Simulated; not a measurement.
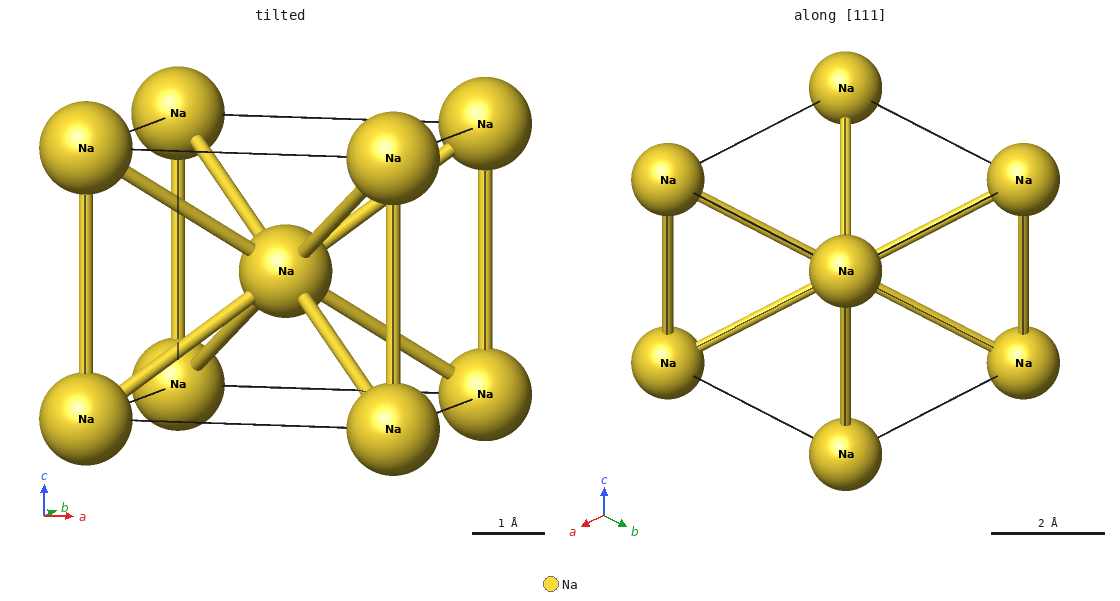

We look at a ball-and-stick model of the crystal slightly off an axis and along [111]. The conventional unit cell is outlined; an atom on or near a face, edge or corner is repeated at each equivalent position.

- The element is sodium.
- It belongs to space group I4/mmm (No. 139) and has a body-centred tetragonal lattice.
- The cell holds two atoms.
- Na is linked to ten Na at about 3.7 to 3.8 Å.
- The bonds build a three-dimensional framework.

The initial geometry was a measured structure from the Crystallography Open Database. The cell was then strained or its atoms displaced on purpose. It was the input of a calculation with the program.

Timing: the r2SCAN single point behind this took 17 s (wall time) on one thread (processor not recorded). The program was a development build.
